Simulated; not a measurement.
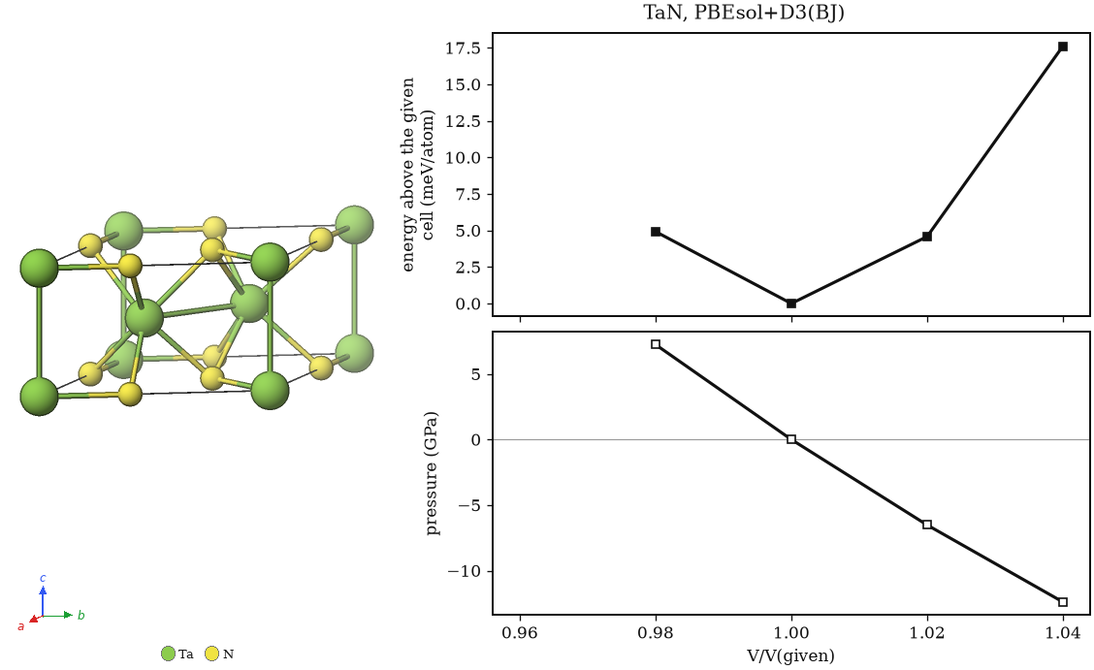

The picture above shows the energy above the given cell and pressure against V/V(given) for TaN, space group P-62m (No. 189). The conventional cell is drawn beside the plot.

Starting cell:
```
CELL_PARAMETERS angstrom
5.14799 0.00000 0.00000
-2.57399 4.45829 0.00000
0.00000 0.00000 2.87518
ATOMIC_POSITIONS crystal
Ta 0.33333 0.66667 0.50000
Ta 0.66667 0.33333 0.50000
Ta 0.00000 0.00000 0.00000
N 0.39392 0.00000 0.00000
N 0.60608 0.60608 0.00000
N 0.00000 0.39392 0.00000
```

Computed with an electronic-structure code: plane-wave density functional theory, PAW datasets, Gaussian smearing 0.05 eV: equation of state, the given zero-pressure cell scaled in volume with shape and atoms relaxed (as far as symmetry leaves them free). Level: PBEsol with D3(BJ), collinear spin. The state reached is without moments.

- exact exchange fraction: 0
- fraction rule: fixed
- exchange screening: 0 1/Å
- wave cutoff: 420 eV
- k mesh: 6×6×8

V(given) is 11.00 Å³/atom.

The point at V/V(given) 0.96 is left out of the plot. What does the calculation give there?

```json
{"V/V(given)": "0.96", "energy above the given cell (meV/atom)": "20.29", "pressure (GPa)": "15.29"}
```

Limits of the calculation: filled bands differ between k-points; no spin-orbit coupling, which matters for these elements; in some of the runs the starting moments died away.

Time and hardware: 5 of the runs behind this (inputs of 6 atoms) took 11 to 25 s of wall time each (median 25 s), on 4 threads of Arm Neoverse V2. Launch command: `dft run input.yaml --threads 4 --pin off --max-ram 8192MiB --backend cpu --events-out ev --progress --plain --runs-dir out`. The hosts were shared, and the program was a development build.
